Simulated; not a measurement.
**Band-structure calculation, with input and output: Fe$_{7}$Co (part 2 of 2)**

Fe$_{7}$Co (Im-3m, 8 atoms in the cell); DFT r2SCAN, scalar-relativistic, plane waves, PAW, spin-polarised; cutoff 500 eV, 10×10×10 k-mesh, Gaussian smearing of 0.1 eV, collinear spins. The structure derives from a Materials Project entry.

Geometry of the input (Å; fractional positions):
```
-2.8506  2.8506  2.8506
2.8506  -2.8506  2.8506
2.8506  2.8506  -2.8506
Fe 0.0000  0.5000  0.5000
Fe 0.5000  0.5000  0.0000
Fe 0.5000  0.0000  0.5000
Fe -0.0000  -0.0000  0.5000
Fe 0.0000  0.5000  -0.0000
Fe 0.5000  0.0000  0.0000
Fe 0.5000  0.5000  0.5000
Co 0.0000  0.0000  0.0000
```

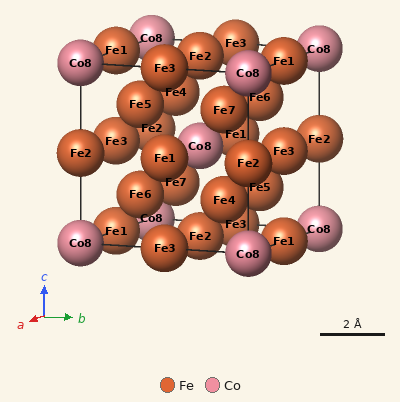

Figure 1. The structure (spheres-only view of the cell 2 times as large as that of the calculation, set on its symmetry axes, seen slightly off an axis; atoms are numbered from 1 in the order of the input). An atom can appear more than once, as a periodic image.

## What the program printed, continued
```
  k-point 1 ↑: bands = ["-82.2201", "-74.2178", "-74.1975", "-74.1973", "-74.1973", "-73.9699", "-73.9698", "-73.9652", "-44.0185", "-44.0184", "-44.0182", "-39.0189", "-39.0169", "-39.0169", "-38.9919", "-38.9902", "-38.9888", "-38.9436", "-38.9174", "-38.9127", "-38.9108", "-38.8136", "-38.8128", "-38.6271", "-38.6255", "-38.6253", "-38.5779", "-38.5750", "-38.5744", "-38.5733", "-38.5723", "-38.5704", "9.3704", "12.4897", "12.5357", "12.5478", "12.5870", "12.6021", "12.6030", "12.6181", "12.6204", "13.8855", "13.8892", "13.8994", "13.9343", "13.9378", "13.9663", "14.8777", "14.9033", "14.9574", "15.7090", "15.7443", "15.9991", "16.0861", "16.0881", "16.0883", "16.1290", "16.1414", "16.1416", "16.1653", "16.1670", "16.2320", "16.2773", "16.3143", "17.0207", "17.0217", "17.1087", "17.2333", "17.2421", "17.2691", "17.2908", "17.4479", "17.5136", "17.9756", "18.7070", "18.7156", "18.7308", "18.7778", "18.8450", "24.8171", "25.0301", "25.1054", "25.1137", "25.1565", "25.5620"]
  k-point 2 ↑: bands = ["-82.2201", "-74.2156", "-74.1983", "-74.1973", "-74.1973", "-73.9703", "-73.9698", "-73.9663", "-44.0184", "-44.0180", "-44.0176", "-39.0178", "-39.0099", "-39.0093", "-38.9815", "-38.9755", "-38.9693", "-38.9472", "-38.9224", "-38.9039", "-38.8971", "-38.8185", "-38.8156", "-38.6356", "-38.6301", "-38.6277", "-38.5988", "-38.5860", "-38.5846", "-38.5817", "-38.5763", "-38.5706", "9.6821", "12.5218", "12.6656", "12.6905", "12.7097", "12.7516", "12.7550", "12.7606", "12.7636", "13.9286", "13.9432", "13.9527", "13.9783", "13.9982", "14.1427", "14.8024", "14.8954", "15.1146", "15.3040", "15.6218", "15.7207", "15.7653", "15.7884", "15.9569", "15.9861", "16.0430", "16.0881", "16.0928", "16.1180", "16.1398", "16.1888", "16.2583", "16.7028", "16.7103", "16.8064", "16.8723", "16.9023", "16.9496", "17.0003", "17.2207", "17.2273", "17.4919", "19.1283", "19.1740", "19.2006", "19.2230", "19.6343", "24.9509", "25.5419", "25.6608", "25.6895", "25.7150", "26.5323"]
  k-point 46 ↓: bands = ["-79.0026", "-69.8501", "-69.8501", "-69.8501", "-69.8380", "-69.7503", "-69.7503", "-69.7412", "-40.8545", "-40.8545", "-40.8545", "-34.6326", "-34.6273", "-34.6273", "-34.6120", "-34.6120", "-34.6120", "-34.5438", "-34.5438", "-34.5438", "-34.5400", "-34.5400", "-34.5400", "-34.5245", "-34.5245", "-34.5245", "-34.4956", "-34.4956", "-34.4956", "-34.4436", "-34.4436", "-34.4436", "12.9947", "13.2172", "13.2172", "13.2172", "13.2538", "13.2538", "15.9849", "15.9849", "15.9849", "16.2331", "16.2331", "16.2331", "17.5082", "17.5082", "17.7947", "17.7947", "17.7947", "17.8138", "17.8138", "17.8138", "17.8442", "18.5225", "18.5225", "18.5225", "18.5521", "18.5521", "18.5521", "18.5857", "18.5857", "18.5857", "19.4603", "19.4603", "19.4603", "19.5971", "19.5971", "19.6886", "20.5456", "20.5456", "20.9457", "20.9457", "21.3135", "21.3135", "21.4157", "21.4157", "21.4157", "21.4397", "27.5499", "27.5499", "27.5499", "27.6512", "27.6512", "27.6512", "29.8170"]
--- Löwdin populations: 8 sites ---
  site symbol       q [e]    m [muB]
     0     Fe     15.7620     2.7437
     1     Fe     15.7620     2.7437
     2     Fe     15.7620     2.7437
     3     Fe     15.7272     2.8239
     4     Fe     15.7272     2.8239
     5     Fe     15.7272     2.8239
     6     Fe     15.7272     2.8239
     7     Co     16.7143     1.8693
  spilling = 0.016207 (of n_electrons = 129.000000)
--- Bader charges: 8 sites ---
  site symbol  charge [e]  shift [e]    m [muB]
     0     Fe     -0.0044     0.0000     2.5890
     1     Fe     -0.0044     0.0000     2.5890
     2     Fe     -0.0045     0.0000     2.5890
     3     Fe      0.0682     0.0003     2.6842
     4     Fe      0.0682     0.0003     2.6842
     5     Fe      0.0682     0.0003     2.6842
     6     Fe      0.0682     0.0003     2.6842
     7     Co     -0.2593     0.0011     1.6994
  estimated error of the sums over rays = 1.9e-4 e
```

## File bader_charges.tsv
```
# site	symbol	x_ang	y_ang	z_ang	partial_charge_e	electrons	volume_ang3	relative_density_drop	shared_charge_e	partial_wave_shift_e	spin_moment_mub
# quadrature_error_electrons = 1.9e-4
0	Fe	2.8506	0.0000	0.0000	-0.00444	26.00444	11.59	-	-0.00444	0.00001	2.58899
1	Fe	0.0000	0.0000	2.8506	-0.00444	26.00444	11.59	-	-0.00444	0.00001	2.58899
2	Fe	0.0000	2.8506	0.0000	-0.00445	26.00445	11.59	-	-0.00445	0.00001	2.58898
3	Fe	1.4253	1.4253	-1.4253	0.06817	25.93183	11.45	-	0.06817	0.00028	2.68417
4	Fe	1.4253	-1.4253	1.4253	0.06817	25.93183	11.45	-	0.06817	0.00028	2.68417
5	Fe	-1.4253	1.4253	1.4253	0.06817	25.93183	11.45	-	0.06817	0.00028	2.68417
6	Fe	1.4253	1.4253	1.4253	0.06817	25.93183	11.45	-	0.06817	0.00028	2.68417
7	Co	0.0000	0.0000	0.0000	-0.25933	27.25933	12.08	-	-0.25933	0.00114	1.69944
```

## File populations.tsv
```
# site	symbol	l	j	q_up	q_dn
# orbitals = lowdin
# n_electrons = 129.000000
# spilling = 0.016207
0	Fe	0_3S	-	0.992906	0.993327
0	Fe	0_4S	-	0.432737	0.513564
0	Fe	1_3P	-	2.998413	2.997970
0	Fe	2_3D	-	4.828810	2.004296
1	Fe	0_3S	-	0.992906	0.993327
1	Fe	0_4S	-	0.432737	0.513564
1	Fe	1_3P	-	2.998413	2.997970
1	Fe	2_3D	-	4.828810	2.004296
2	Fe	0_3S	-	0.992906	0.993327
2	Fe	0_4S	-	0.432737	0.513564
2	Fe	1_3P	-	2.998413	2.997970
2	Fe	2_3D	-	4.828810	2.004296
3	Fe	0_3S	-	0.992993	0.993518
3	Fe	0_4S	-	0.435798	0.514534
3	Fe	1_3P	-	2.998450	2.998165
3	Fe	2_3D	-	4.848313	1.945476
4	Fe	0_3S	-	0.992993	0.993518
4	Fe	0_4S	-	0.435798	0.514534
4	Fe	1_3P	-	2.998450	2.998165
4	Fe	2_3D	-	4.848313	1.945476
5	Fe	0_3S	-	0.992993	0.993518
5	Fe	0_4S	-	0.435798	0.514534
5	Fe	1_3P	-	2.998450	2.998165
5	Fe	2_3D	-	4.848313	1.945476
6	Fe	0_3S	-	0.992993	0.993518
6	Fe	0_4S	-	0.435798	0.514534
6	Fe	1_3P	-	2.998450	2.998165
6	Fe	2_3D	-	4.848313	1.945476
7	Co	0_3S	-	0.993498	0.993712
7	Co	0_4S	-	0.431386	0.526136
7	Co	1_3P	-	2.998752	2.998369
7	Co	2_3D	-	4.868168	2.904258
```

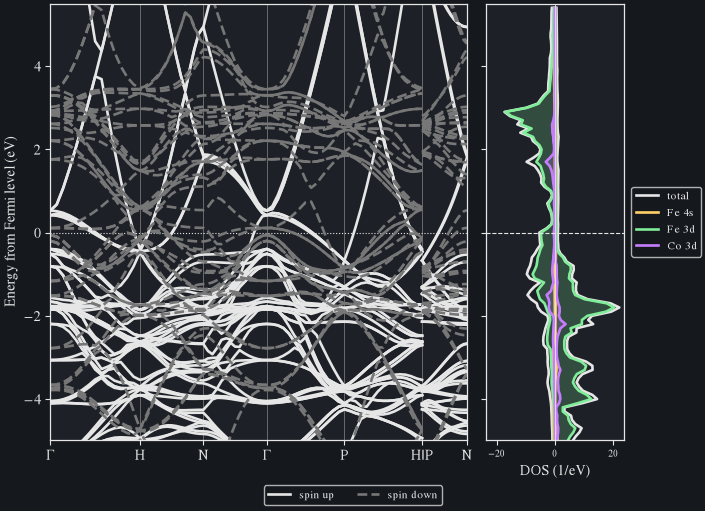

Figure 2. Band structure along Γ–H–N–Γ–P–H|P–N and density of states (projected on Löwdin-orthogonalised atomic shells), with energies from the Fermi level. Bands cross the Fermi level: a metal at this level of theory.

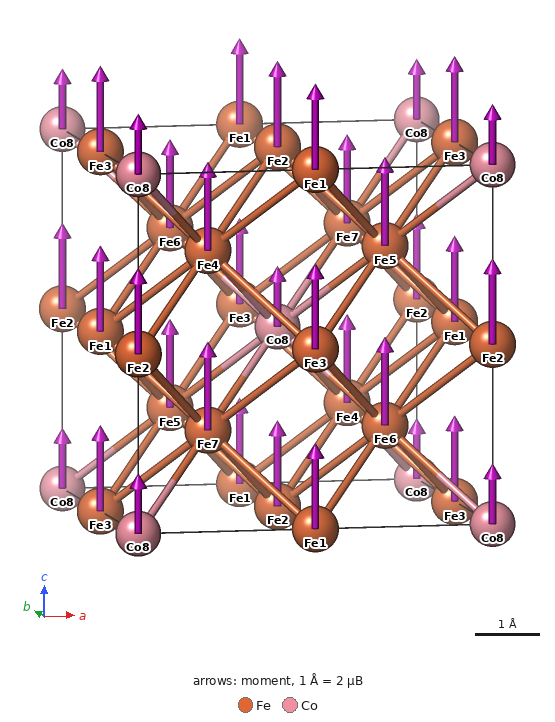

Figure 3. Magnetic moments of the sites as pink arrows (ball-and-stick view of the cell 2 times as large as that of the calculation, set on its symmetry axes, seen slightly off an axis; atoms are numbered from 1 in the order of the input); small moments hardly show. The run is collinear, so the axis drawn is arbitrary. Site moments: Fe4, Fe5, Fe6, Fe7 (2.82 μB); Fe1, Fe2, Fe3 (2.73 μB); Co8 (1.93 μB). They are counted near the atoms and needn't add up to the moment of the cell.

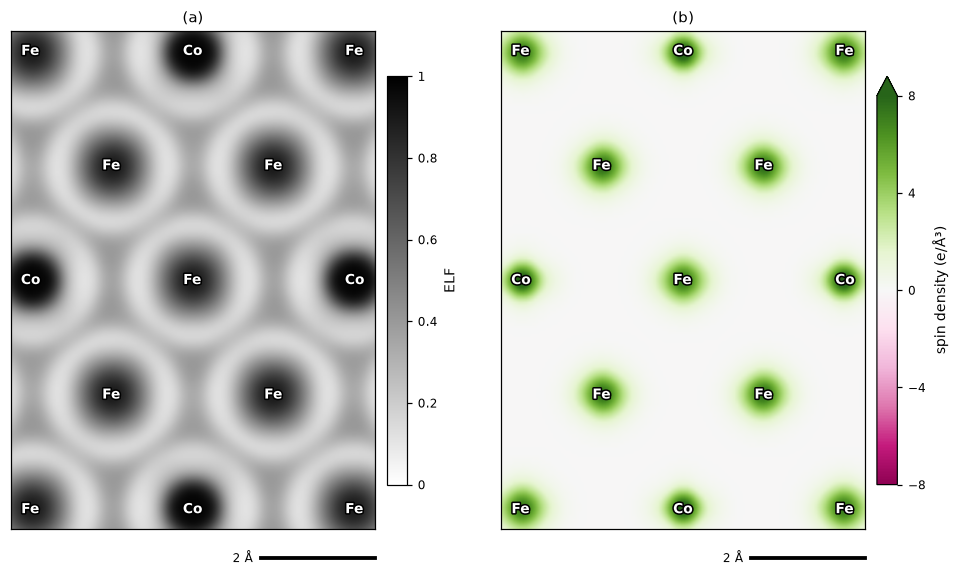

Figure 4. (a) ELF; (b) spin density on the (011) plane of the conventional cell. Fe–Fe (2.47 Å): the ELF is about 0.25 at the midpoint (no localised pair between them). Fe–Co (2.47 Å): the ELF is about 0.25 at the midpoint (no shared electron pair). The strong features right at Fe and Co lie inside the PAW spheres (semicore, d or f shells) and say nothing about bonding. The cell of the calculation (8 atoms) carries 20.2 μB net. The plotted fields are those of the smooth pseudo-waves, so they aren't physical inside the PAW spheres.

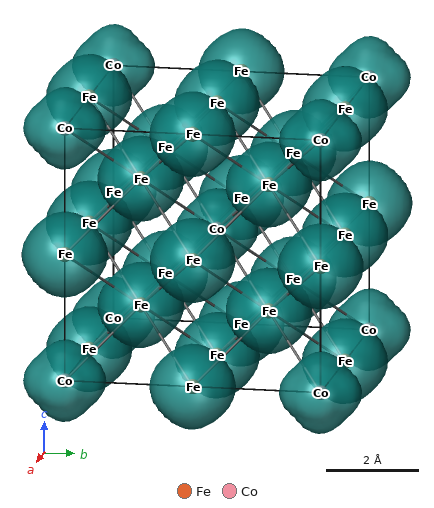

Figure 5. Isosurface of the spin density at +0.1 e/Å³ (teal), seen slightly off an axis. Sticks mark near contacts. The outline is the cell set on symmetry axes. The cell of the calculation (8 atoms) carries 20.2 μB net.

## Results in brief

- outcome: converged
- space group (tolerance 0.01 Å): Im-3m (229)
- electrons treated: 129
- free energy: −36533.2984 eV
- Fermi energy: 17.969 eV
- gap on the k-point mesh: none (metallic)
- net moment of the cell: 20.20 μB
- integrated absolute moment: 22.80 μB
- pressure: 0.01 GPa
- largest force (length of the vector): under 0.001 eV/Å
- wall time: 3.4 min (CPU time 6.7 min)
- peak memory: 1.4 GiB

## Remarks

The electronic state found may not be the lowest one. Notes on the run: no lower state was ruled out.

Hardware: 2 threads of AMD EPYC 7R43 (Zen 3). The host was shared, and the program was a development build.
